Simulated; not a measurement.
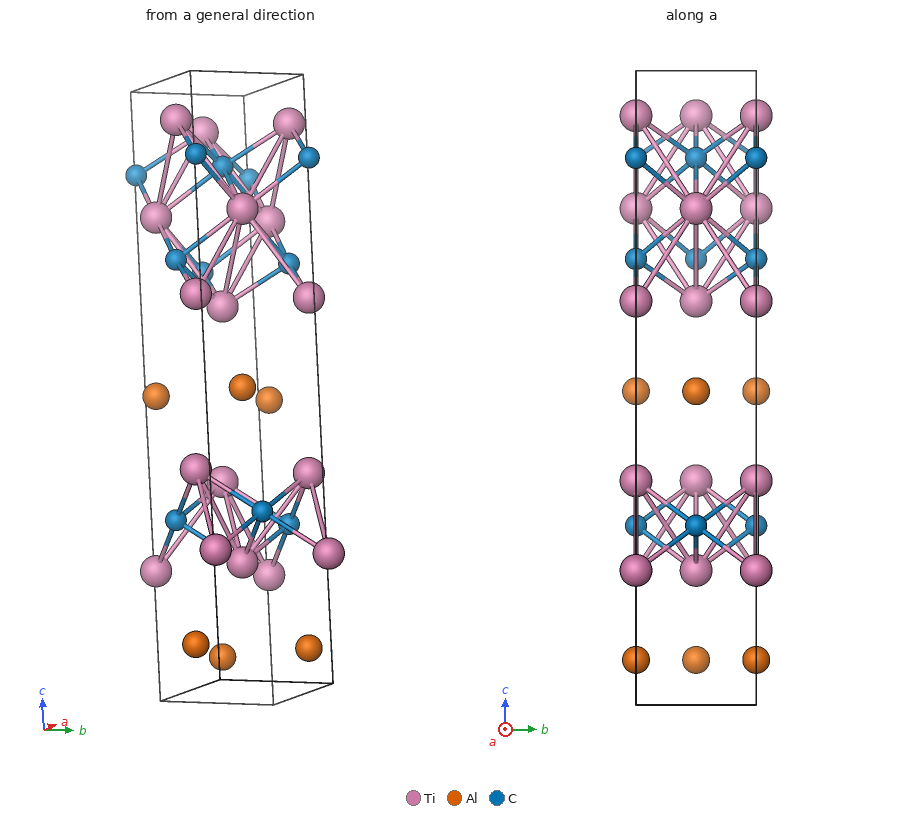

The structure above is drawn in ball-and-stick style and viewed from a general direction and along the a axis. The frame is the conventional unit cell; atoms at its boundary are shown with their periodic copies. Some atoms of the next cells are drawn as well.

The lattice constants are a = 5.275 Å, b = 3.046 Å, c = 16.287 Å, α = 90.00°, β = 99.32°, γ = 90.00°.

The composition is Ti5Al2C3.

To which lattice type does it belong?

Base-centred monoclinic.

Determine the space group.

Cm (No. 8).

The cell started as a structure listed in the Materials Project. The cell was then strained or its atoms displaced on purpose. It went into a calculation with the program.

At this level of theory the run's own cell isn't at rest (force components up to 1.6 eV/Å), so its distances can differ from those at equilibrium, the more so the softer the solid.

Time and hardware: the PBEsol single point behind this (10 atoms in its input) took 52 s (wall time) on 2 threads of Arm Neoverse V2, with a peak memory of 0.98 GiB. The host was shared, so the time is rough. The program was a development build.
